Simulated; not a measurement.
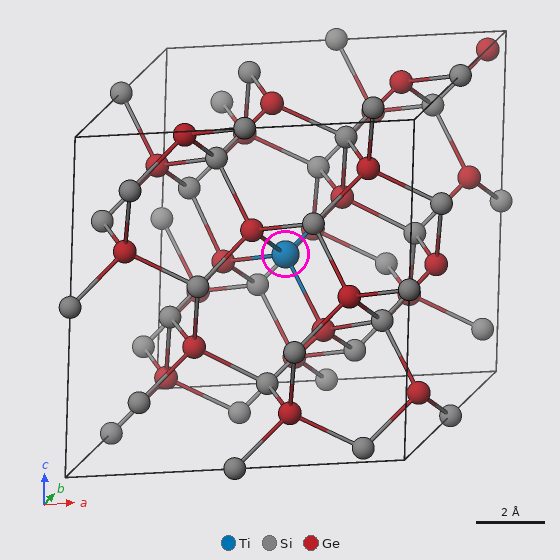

Drawn in the ball-and-stick manner and seen slightly off an axis. One supercell is framed, with atoms on its boundary repeated. The host is SiGe, in a cell of 48 sites, and the cell is neutral. A ring marks the defect's site.

> What imperfection does the supercell contain?

Titanium on a silicon site (a substitutional impurity). It is bonded to four Ge in a tetrahedral arrangement at about 2.5 Å.

Calculation details: unnamed code, DFT PBE, scalar-relativistic, plane waves, PAW; a cutoff energy of 420 eV, a 2×2×2 grid in reciprocal space, Gaussian smearing of 0.02 eV, collinear spins.

> Is there a net spin in the supercell?

No net moment.

The atoms were relaxed in the host's cell with DFT PBE, scalar-relativistic, plane waves, PAW.

Cost: a run of the PBE relaxation behind this (48 atoms in its input) took 3.1 min of wall time on 4 threads of Arm Neoverse V1, with a peak memory of 4.7 GiB. The machine was shared, and the program was a development build.
